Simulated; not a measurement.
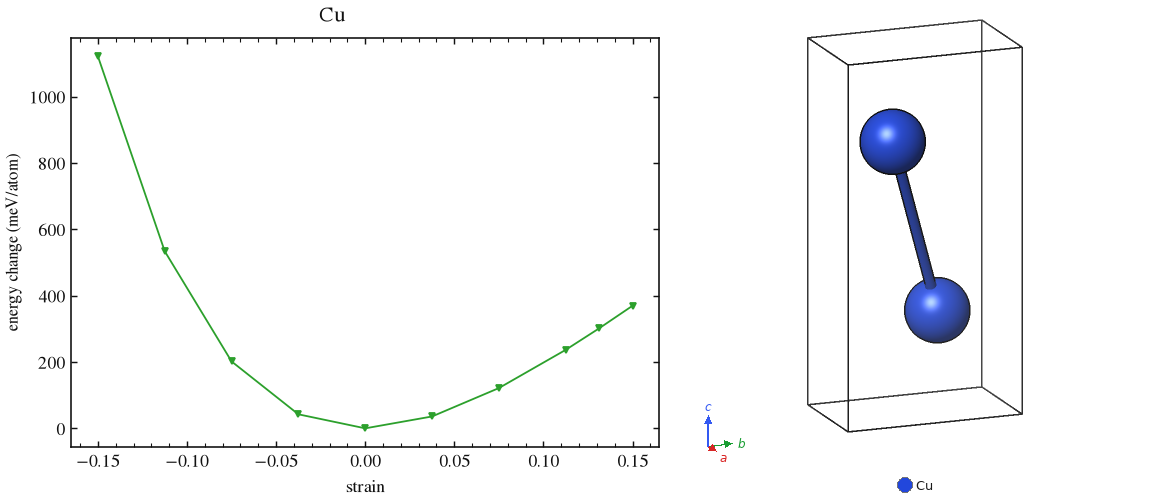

Plotted: energy change against strain for Cu, space group P6_3/mmc (No. 194). The cell is drawn beside the plot.

The given structure:
```xyz
2
Lattice="2.5341 0.0000 0.0000 -1.2670 2.1946 0.0000 0.0000 0.0000 4.1126" Properties=species:S:1:pos:R:3 pbc="T T T"
Cu    0.0000    1.4631    1.0281
Cu    1.2670    0.7315    3.0844
```

Computed with an electronic-structure code: homogeneous strain of a crystal along one Voigt pattern with engineering shear, fractional coordinates fixed, by plane-wave density functional theory with PAW datasets, free energies less that of the undisturbed cell, pressure positive in compression; scalar-relativistic. Level: r2SCAN, no spin polarisation.

wave cutoff 500 eV; k mesh 24×24×12; occupations Gaussian; smearing width 0.15 eV; k shift (0, 0, 0) (mesh steps); start as given; strain pattern (1, 1, 0, 0, 0, 0) (xx yy zz yz xz xy with engineering shear).

From this curve and the settings, what does the calculation give for the tensile stress summed over the strain pattern and pressure at the same points?

The tensile stress summed over the strain pattern rises from −330 GPa at strain −0.1500 to 45 GPa at 0.1500, and changes sign near −0.001. The pressure falls from 130 GPa at strain −0.1500 to −20 GPa at 0.1500, and changes sign near 0.001.

```tsv
strain	tensile stress summed over the strain pattern (GPa)	pressure (GPa)
-0.1500	-330	130
-0.1125	-187	75
-0.0750	-95	39
-0.0375	-36	16
0.0000	1	0
0.0375	23	-9
0.0750	36	-15
0.1125	42	-19
0.1312	44	-20
0.1500	45	-20
```

Keep in mind: reference crystal is not relaxed.

Run times: 10 of the runs behind this (r2SCAN single point; inputs of 2 atoms) needed 17 to 33 s of wall time each (median 24 s), on one thread of Intel Xeon Platinum 8259CL (Skylake/Cascade Lake) or Intel Xeon at 2.7 GHz. Launch command: `dft run input.yaml --threads 1 --pin off --max-ram 2560MiB --backend cpu --events-out ev --progress --plain --runs-dir out`. The hosts were shared with other jobs. The program was a development build.
